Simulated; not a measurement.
System: Ti, space group Fm-3m (No. 225).

Starting cell:
```
CELL_PARAMETERS angstrom
2.02792 -2.02792 0.00000
2.02792 0.00000 -2.02792
8.11168 8.11168 8.11168
ATOMIC_POSITIONS crystal
Ti 0.66667 0.66667 0.08332
Ti 0.00000 0.00000 0.91665
Ti 0.33333 0.33333 0.24998
Ti 0.66667 0.66667 0.58332
Ti 0.00000 0.00000 0.41665
Ti 0.33333 0.33333 0.74998
```

Method: rigid opening of a crystal across a plane by lengthening cell vector c along the normal, one cut a cell, unrelaxed, by plane-wave density functional theory with PAW datasets, free energies less that of the undisturbed cell; scalar-relativistic. Level: PBEsol, no spin polarisation.

| setting | value |
| --- | --- |
| wave cutoff | 420 eV |
| k mesh | 23×23×5 |
| occupations | Gaussian |
| smearing width | 0.15 eV |
| k shift | (0, 0, 0) (mesh steps) |
| start | relaxed |
| height of the cut | 0 (fraction of cell vector c) |

Predict the separation energy against opening. The opening takes the values −0.30, −0.15, 0.00, 0.25, 0.50, 0.75, 1.00, 1.50, 2.00, 3.00, 4.50, 6.00 Å.

The energy levels off at about 4230 mJ/m², the work of separating the two rigid halves, or 2110 mJ/m² for each new face on average. The energy rises on both sides of the starting structure, which is therefore the lowest of these points. The separation energy is 395.6 mJ/m² at opening −0.30 Å and 4225.7 mJ/m² at 6.00 Å; the lowest computed point is at opening 0.00 Å (0.0 mJ/m²), in a single well. The greatest sampled traction is 21.5 GPa. The opening at greatest traction is 1 Å.

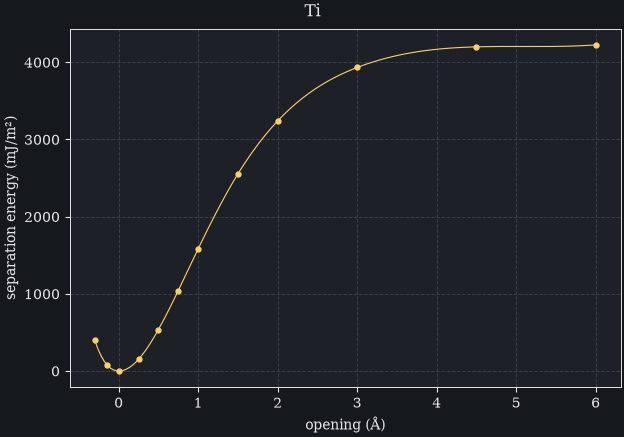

Timing: 12 of the runs behind this (PBEsol single point; inputs of 6 atoms) took 26 to 55 s of wall time each (median 33 s), on 2 threads of Arm Neoverse V2. Launch command: `dft run input.yaml --threads 2 --pin off --max-ram 5120MiB --backend cpu --events-out ev --progress --plain --runs-dir out`. The hosts were shared, and the program was a development build.
